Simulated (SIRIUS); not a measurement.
System: Bi₂Te₂Se (space group R-3m).

Method: all-electron LAPW DFT, no spin polarisation; energies at scaled volumes of the given cell, shape and fractions fixed, counted from the fit's minimum, third-order Birch-Murnaghan fit (SIRIUS 7.12.0). All runs: no spin polarisation.

- k mesh: 5×5×5
- occupations: Fermi–Dirac
- smearing width: 0.05 eV
- potentials: all electron FP LAPW

What does the calculation give for the energy against volume, with one curve for each functional? The cases: PBEsol; LDA.

The fitted equilibrium volumes, smallest first, are LDA 32.437, PBEsol 33.220 Å³/atom. The fitted bulk moduli, smallest first, are PBEsol 52.9, LDA 53.9 GPa.

PBEsol:
| volume (Å³/atom) | energy (meV/atom) |
| --- | --- |
| 32.19 | 5.52 |
| 32.88 | 0.66 |
| 33.56 | 0.56 |
| 34.25 | 4.92 |
| 34.93 | 13.27 |
| 35.62 | 25.30 |
| 36.30 | 40.17 |

LDA:
| volume (Å³/atom) | energy (meV/atom) |
| --- | --- |
| 32.19 | 0.31 |
| 32.88 | 1.01 |
| 33.56 | 6.24 |
| 34.25 | 15.75 |
| 34.93 | 29.06 |
| 35.62 | 45.89 |

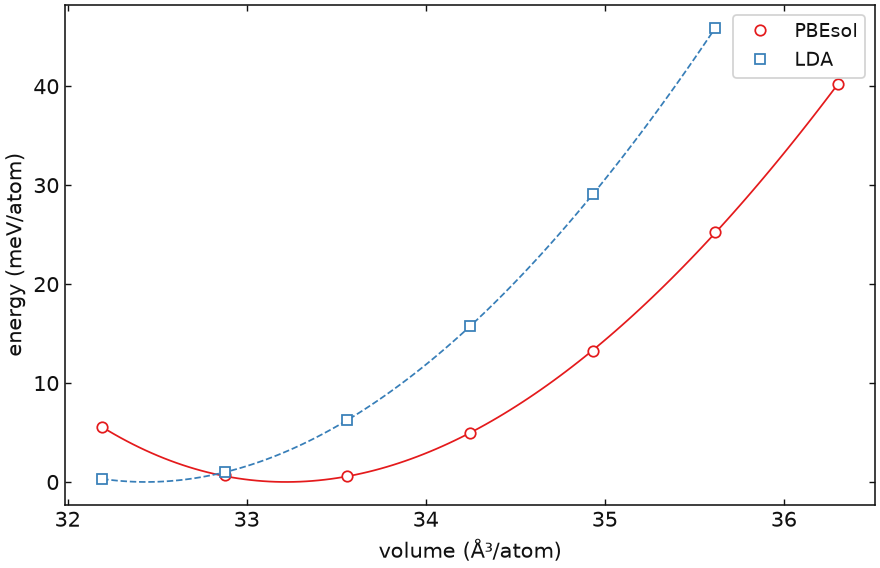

Note: spin-orbit coupling left out, heavy elements; the atomic fractions, and in a volume scan the shape, are frozen while scaling, which makes layered, chain and framework solids too stiff.

Wall times with 5 atoms in the input: PBEsol equation of state, 29 min on 2 threads of AMD EPYC 9R45 (Zen 5); LDA equation of state, 78 min on 2 threads of Intel Xeon at 2.5 GHz (Skylake/Cascade Lake). This isn't a like-for-like benchmark. The hosts were shared with other jobs.
